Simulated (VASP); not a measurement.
Electronic-structure run of PbO (part 1 of 2)

- system: PbO (8 atoms in the cell)
- method: Kohn-Sham DFT of a periodic cell, PBEsol, VASP PAW PBE potentials, recommended, no spin polarisation (VASP 6.6.1)

The structure derives from a Materials Project entry.

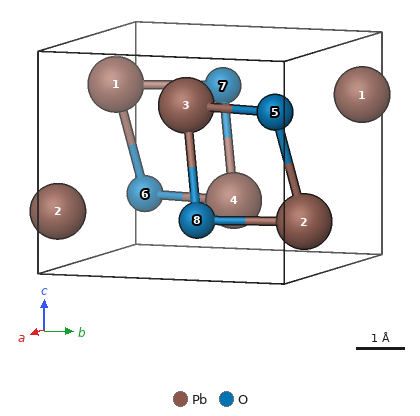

Figure 1. The structure as given in the input (ball-and-stick view of the cell of the calculation, seen slightly off an axis; atoms are numbered from 1 in the order of the input). An atom can appear more than once, as a periodic image. Near neighbours in the periodic cell (some may lie outside the picture): Pb has 4 O at 2.24 to 2.46 Å; O has 4 Pb at 2.24 to 2.46 Å.

## Summary

```json
{"quantity": "outcome", "value": "converged"}
{"quantity": "space group (tolerance 0.01 Å)", "value": "Pbcm (57)"}
{"quantity": "electrons treated", "value": "80"}
{"quantity": "free energy", "value": "−45.6317 eV"}
{"quantity": "gap on the k-point mesh", "value": "2.03 eV"}
{"quantity": "gap on the band path", "value": "2.03 eV"}
{"quantity": "pressure", "value": "0.03 GPa"}
{"quantity": "largest force (length of the vector)", "value": "0.004 eV/Å"}
{"quantity": "hardware", "value": "1 thread of Intel Xeon (Granite Rapids), 64 GiB of memory available, shared host"}
{"quantity": "wall time", "value": "7.8 min"}
{"quantity": "peak memory", "value": "0.68 GiB"}
```

Spin–orbit coupling is left out, which matters for Pb.

## INCAR
```
SYSTEM = PbO
  PREC = Accurate
  ENCUT = 520
  EDIFF = 1E-6
  ISMEAR = 0
  SIGMA = 0.02
  LREAL = .FALSE.
  LASPH = .TRUE.
  NELM = 80
  ALGO = Normal
  ISIF = 2
  LWAVE = .FALSE.
  LCHARG = .FALSE.
  GGA = PS
  NBANDS = 50
```

## KPOINTS
```
Automatic mesh
0
G
  6 6 6
  0 0 0
```

## KPOINTS_OPT
```
path GXSYGZURTZ,YT,UX,SR
10
line-mode
reciprocal
 0.0000000000  0.0000000000  0.0000000000  G
 0.0000000000  0.0000000000 -0.5000000000  X

 0.0000000000  0.0000000000 -0.5000000000  X
 0.0000000000 -0.5000000000 -0.5000000000  S

 0.0000000000 -0.5000000000 -0.5000000000  S
 0.0000000000 -0.5000000000  0.0000000000  Y

 0.0000000000 -0.5000000000  0.0000000000  Y
 0.0000000000  0.0000000000  0.0000000000  G

 0.0000000000  0.0000000000  0.0000000000  G
-0.5000000000  0.0000000000  0.0000000000  Z

-0.5000000000  0.0000000000  0.0000000000  Z
-0.5000000000  0.0000000000 -0.5000000000  U

-0.5000000000  0.0000000000 -0.5000000000  U
-0.5000000000 -0.5000000000 -0.5000000000  R

-0.5000000000 -0.5000000000 -0.5000000000  R
-0.5000000000 -0.5000000000  0.0000000000  T

-0.5000000000 -0.5000000000  0.0000000000  T
-0.5000000000  0.0000000000  0.0000000000  Z

 0.0000000000 -0.5000000000  0.0000000000  Y
-0.5000000000 -0.5000000000  0.0000000000  T

-0.5000000000  0.0000000000 -0.5000000000  U
 0.0000000000  0.0000000000 -0.5000000000  X

 0.0000000000 -0.5000000000 -0.5000000000  S
-0.5000000000 -0.5000000000 -0.5000000000  R
```

## POSCAR
```
PbO
1.0
    5.9128200000      0.0000000000      0.0000000000
    0.0000000000      5.5257100000      0.0000000000
    0.0000000000      0.0000000000      4.7126400000
Pb O
4 4
Direct
    0.2304000000      0.0107600000      0.7500000000
    0.7696000000      0.9892400000      0.2500000000
    0.7696000000      0.5107600000      0.7500000000
    0.2304000000      0.4892400000      0.2500000000
    0.8638000000      0.9082300000      0.7500000000
    0.1362000000      0.0917700000      0.2500000000
    0.1362000000      0.4082300000      0.7500000000
    0.8638000000      0.5917700000      0.2500000000
```

Command:
```bash
cat potpaw_PBE.64/Pb_d/POTCAR potpaw_PBE.64/O/POTCAR > POTCAR
mpirun -np 1 vasp_std > vasp.out
```

## OSZICAR
```
N       E                     dE             d eps       ncg     rms          rms(c)
DAV:   1     0.110847116149E+04    0.11085E+04   -0.38145E+04  6400   0.194E+03
DAV:   2     0.143195528780E+03   -0.96528E+03   -0.92258E+03  6576   0.541E+02
DAV:   3    -0.397549050191E+02   -0.18295E+03   -0.17279E+03  8270   0.253E+02
DAV:   4    -0.532282425932E+02   -0.13473E+02   -0.13335E+02  8424   0.699E+01
DAV:   5    -0.535419784083E+02   -0.31374E+00   -0.31323E+00  7800   0.110E+01    0.158E+01
DAV:   6    -0.459422585134E+02    0.75997E+01   -0.33251E+01  9240   0.408E+01    0.713E+00
DAV:   7    -0.457272291244E+02    0.21503E+00   -0.49537E+00  8244   0.125E+01    0.361E+00
DAV:   8    -0.456728624188E+02    0.54367E-01   -0.12223E+00  9218   0.575E+00    0.129E+00
DAV:   9    -0.456283099940E+02    0.44552E-01   -0.12035E-01  9310   0.327E+00    0.249E-01
DAV:  10    -0.456320116466E+02   -0.37017E-02   -0.24999E-02  8562   0.103E+00    0.122E-01
DAV:  11    -0.456317254049E+02    0.28624E-03   -0.22823E-03 10244   0.399E-01    0.398E-02
DAV:  12    -0.456317522689E+02   -0.26864E-04   -0.47170E-04  8190   0.123E-01    0.605E-02
DAV:  13    -0.456317075954E+02    0.44673E-04   -0.84750E-05  9394   0.698E-02    0.238E-02
DAV:  14    -0.456316991998E+02    0.83956E-05   -0.18358E-05  7102   0.232E-02    0.610E-03
DAV:  15    -0.456316980435E+02    0.11563E-05   -0.22513E-06  5920   0.107E-02    0.123E-03
DAV:  16    -0.456316981595E+02   -0.11602E-06   -0.38277E-07  3632   0.583E-03
   1 F= -.45631698E+02 E0= -.45631698E+02  d E =-.260686E-28
       N       E                     dE             ncg
DAV:   1     0.414733480773E+05   -0.42293E+05     6400
DAV:   2    -0.185057177865E+05   -0.59979E+05     6480
DAV:   3    -0.292333826555E+05   -0.10728E+05     7994
DAV:   4    -0.300713220833E+05   -0.83794E+03     8304
DAV:   5    -0.300949167656E+05   -0.23595E+02     7674
DAV:   6    -0.300963470439E+05   -0.14303E+01     8650
DAV:   7    -0.300964027369E+05   -0.55693E-01     8638
DAV:   8    -0.300964053208E+05   -0.25839E-02     9152
DAV:   9    -0.300964053438E+05   -0.23009E-04     5906
DAV:  10    -0.300964053453E+05   -0.14635E-05     4936
DAV:  11    -0.300964053458E+05   -0.47996E-06     4542
       N       E                     dE             ncg
DAV:   1     0.531507517506E+05   -0.69201E+05     5600
DAV:   2     0.770196368847E+03   -0.52381E+05     5640
DAV:   3    -0.865578860971E+04   -0.94260E+04     6972
DAV:   4    -0.941386726079E+04   -0.75808E+03     7240
DAV:   5    -0.943417504598E+04   -0.20308E+02     6930
DAV:   6    -0.943515930872E+04   -0.98426E+00     7148
DAV:   7    -0.943521013756E+04   -0.50829E-01     7848
DAV:   8    -0.943521185732E+04   -0.17198E-02     7708
DAV:   9    -0.943521187639E+04   -0.19064E-04     5360
DAV:  10    -0.943521187774E+04   -0.13533E-05     4198
DAV:  11    -0.943521187818E+04   -0.43463E-06     3990
```

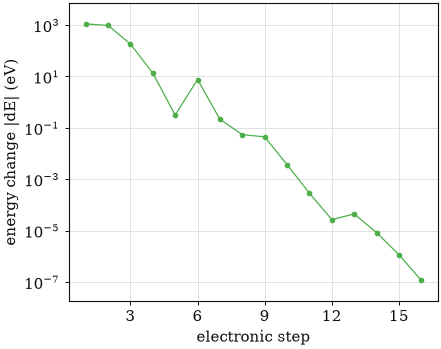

Figure 2. Convergence of the self-consistent field: energy change |dE| against the electronic step. It takes 16 electronic steps. The density is held fixed in the first few steps, and dE rises again when its update begins.

## Parts of OUTCAR
```
SYSTEM = PbO
   PREC = Accurate
   ENCUT = 520
   EDIFF = 1E-6
   ISMEAR = 0
   LREAL = .FALSE.
   LASPH = .TRUE.
   NELM = 80
   ISIF = 2
   GGA = PS

 ion  position               nearest neighbor table
   1  0.230  0.011  0.750-   5 2.24   7 2.27   6 2.46   6 2.46   4 3.54   4 3.54   2 3.60   2 3.60
                             4 3.72   4 3.72   3 3.88   3 3.88   2 3.97   2 3.97
   2  0.770  0.989  0.250-   6 2.24   8 2.27   5 2.46   5 2.46   3 3.54   3 3.54   1 3.60   1 3.60
                             3 3.72   3 3.72   4 3.88   4 3.88   1 3.97   1 3.97
   3  0.770  0.511  0.750-   7 2.24   5 2.27   8 2.46   8 2.46   2 3.54   2 3.54   4 3.60   4 3.60
                             2 3.72   2 3.72   1 3.88   1 3.88   4 3.97   4 3.97
   4  0.230  0.489  0.250-   8 2.24   6 2.27   7 2.46   7 2.46   1 3.54   1 3.54   3 3.60   3 3.60
                             1 3.72   1 3.72   2 3.88   2 3.88   3 3.97   3 3.97
   5  0.864  0.908  0.750-   1 2.24   3 2.27   2 2.46   2 2.46
   6  0.136  0.092  0.250-   2 2.24   4 2.27   1 2.46   1 2.46
   7  0.136  0.408  0.750-   3 2.24   1 2.27   4 2.46   4 2.46
   8  0.864  0.592  0.250-   4 2.24   2 2.27   3 2.46   3 2.46

  LATTYP: Found a simple orthorhombic cell.
 ALAT       =     4.7126400000
 B/A-ratio  =     1.1725296225
 C/A-ratio  =     1.2546725402

  Lattice vectors:

 A1 = (   0.0000000000,   0.0000000000,  -4.7126400000)
 A2 = (   0.0000000000,   5.5257100000,   0.0000000000)
 A3 = (   5.9128200000,   0.0000000000,   0.0000000000)

Analysis of symmetry for initial positions (statically):
=====================================================================
 Subroutine PRICEL returns:
 Original cell was already a primitive cell.

 Routine SETGRP: Setting up the symmetry group for a
 simple orthorhombic supercell.

 Subroutine GETGRP returns: Found  8 space group operations
 (whereof  2 operations were pure point group operations)
 out of a pool of  8 trial point group operations.

The static configuration has the point symmetry S_2 .
 The point group associated with its full space group is D_2h.

Analysis of symmetry for dynamics (positions and initial velocities):
=====================================================================
 Subroutine PRICEL returns:
 Original cell was already a primitive cell.

 Routine SETGRP: Setting up the symmetry group for a
 simple orthorhombic supercell.

 Subroutine GETGRP returns: Found  8 space group operations
 (whereof  2 operations were pure point group operations)
 out of a pool of  8 trial point group operations.

The dynamic configuration has the point symmetry S_2 .
 The point group associated with its full space group is D_2h.

 Subroutine INISYM returns: Found  8 space group operations
 (whereof  2 operations are pure point group operations),
 and found     1 'primitive' translations

----------------------------------------------------------------------------------------

                                     Primitive cell

  volume of cell :     153.9739

  direct lattice vectors                    reciprocal lattice vectors
     5.912820000  0.000000000  0.000000000     0.169124039  0.000000000  0.000000000
     0.000000000  5.525710000  0.000000000     0.000000000  0.180972219  0.000000000
     0.000000000  0.000000000  4.712640000     0.000000000  0.000000000  0.212195288

  length of vectors
     5.912820000  5.525710000  4.712640000     0.169124039  0.180972219  0.212195288

  position of ions in fractional coordinates (direct lattice)
     0.230400000  0.010760000  0.750000000
     0.769600000  0.989240000  0.250000000
     0.769600000  0.510760000  0.750000000
     0.230400000  0.489240000  0.250000000
     0.863800000  0.908230000  0.750000000
     0.136200000  0.091770000  0.250000000
     0.136200000  0.408230000  0.750000000
     0.863800000  0.591770000  0.250000000

  ion indices of the primitive-cell ions
   primitive index   ion index
                 1           1
                 2           2
                 3           3
                 4           4
                 5           5
                 6           6
                 7           7
                 8           8

----------------------------------------------------------------------------------------

 KPOINTS: Automatic mesh

Automatic generation of k-mesh.
 Grid dimensions read from file:
 generate k-points for:    6    6    6

 Generating k-lattice:

  Cartesian coordinates                     Fractional coordinates (reciprocal lattice)
     0.028187340  0.000000000  0.000000000     0.166666667  0.000000000  0.000000000
     0.000000000  0.030162036  0.000000000     0.000000000  0.166666667  0.000000000
     0.000000000  0.000000000  0.035365881     0.000000000  0.000000000  0.166666667

  Length of vectors
     0.028187340  0.030162036  0.035365881

  Shift w.r.t. Gamma in fractional coordinates (k-lattice)
     0.000000000  0.000000000  0.000000000

 Subroutine IBZKPT returns following result:
 ===========================================

 Found     64 irreducible k-points:

 Following reciprocal coordinates:
            Coordinates               Weight
  0.000000  0.000000  0.000000      1.000000
  0.166667  0.000000  0.000000      2.000000
  0.333333  0.000000  0.000000      2.000000
  0.500000  0.000000  0.000000      1.000000
  0.000000  0.166667  0.000000      2.000000
  0.166667  0.166667  0.000000      4.000000
  0.333333  0.166667  0.000000      4.000000
  0.500000  0.166667  0.000000      2.000000
  0.000000  0.333333  0.000000      2.000000
  0.166667  0.333333  0.000000      4.000000
  0.333333  0.333333  0.000000      4.000000
  0.500000  0.333333  0.000000      2.000000
  0.000000  0.500000  0.000000      1.000000
  0.166667  0.500000  0.000000      2.000000
  0.333333  0.500000  0.000000      2.000000
  0.500000  0.500000  0.000000      1.000000
  0.000000  0.000000  0.166667      2.000000
  0.166667  0.000000  0.166667      4.000000
  0.333333  0.000000  0.166667      4.000000
  0.500000  0.000000  0.166667      2.000000
  0.000000  0.166667  0.166667      4.000000
  0.166667  0.166667  0.166667      8.000000
  0.333333  0.166667  0.166667      8.000000
  0.500000  0.166667  0.166667      4.000000
 [... further k-points ...]
   k-points           NKPTS =     64   k-points in BZ     NKDIM =     64   number of bands    NBANDS=     50
   number of dos      NEDOS =    301   number of ions     NIONS =      8
   total plane-waves  NPLWV =  72576
   dimension x,y,z NGX =    48 NGY =   42 NGZ =   36
   dimension x,y,z NGXF=    96 NGYF=   84 NGZF=   72
   ions per type =               4   4
   NGX,Y,Z   is equivalent  to a cutoff of  13.50, 12.64, 12.70 a.u.
   NGXF,Y,Z  is equivalent  to a cutoff of  26.99, 25.27, 25.40 a.u.
 SYSTEM =  PbO
   PREC   = accura    normal or accurate (medium, high low for compatibility)
   ISTART =      0    job   : 0-new  1-cont  2-samecut
   ICHARG =      2    charge: 1-file 2-atom 10-const
   ISPIN  =      1    spin polarized calculation?
   LNONCOLLINEAR =      F non collinear calculations
   LSORBIT =      F    spin-orbit coupling
   LASPH  =      T    aspherical Exc in radial PAW
   ENCUT  =  520.0 eV  38.22 Ry    6.18 a.u.  10.99 10.27  8.76*2*pi/ulx,y,z
   NELM   =     80;   NELMIN=  2; NELMDL= -5     # of ELM steps
   EDIFF  = 0.1E-05   stopping-criterion for ELM
   LREAL  =      F    real-space projection
   EDIFFG = 0.1E-04   stopping-criterion for IOM
   NSW    =      0    number of steps for IOM
   IBRION =     -1    ionic relax: 0-MD 1-quasi-New 2-CG
   NFREE  =      0    steps in history (QN), initial steepest desc. (CG)
   ISIF   =      2    stress and relaxation
   ISYM   =      2    0-nonsym 1-usesym 2-fastsym
   POTIM  = 0.5000    time-step for ionic-motion
   TEBEG  =    0.0;   TEEND  =   0.0 temperature during run
   PSTRESS=    0.0 pullay stress
   NELECT =      80.0000    total number of electrons
   NUPDOWN=      -1.0000    fix difference up-down
   EMIN   =  10.00;   EMAX   =-10.00  energy-range for DOS
   EFERMI =   0.00;   METHOD = LEGACY
   ISMEAR =     0;   SIGMA  =   0.02  broadening in eV -4-tet -1-fermi 0-gaus
   EFERMI_NEDOS =   21; number of points for ismear=-14 and -15
   IALGO  =     38    algorithm
   IMIX   =      4    mixing-type and parameters
     AMIX     =   0.40;   BMIX     =  1.00
     AMIX_MAG =   1.60;   BMIX_MAG =  1.00
  volume/ion in A,a.u.               =      19.25       129.88
  Fermi-wavevector in a.u.,A,eV,Ry     =   1.316101  2.487070 23.566942  1.732121
  Thomas-Fermi vector in A             =   2.446237
   LORBIT       =      0    0 simple, 1 ext, 2 COOP (PROOUT), +10 PAW based schemes
   GGA     = PS    functional components
   LHFCALC =     F    Hartree Fock is set to
   AEXX    =    0.0000 exact exchange contribution
   IVDW    =     0    specifies the selected vdW correction
   LEPSILON=     F    determine dielectric tensor
   LRPA    =     F    only Hartree local field effects (RPA)
 non-spin polarized calculation
 Gauss-broadening in eV      SIGMA  =   0.02
  energy-cutoff  :      520.00
  volume of cell :      153.97
 maximum number of plane-waves:      4176
 NGX is ok and might be reduce to    48
   NGX = 21   NGY = 21   NGZ = 17

 number of electron      79.9999977 magnetization
```
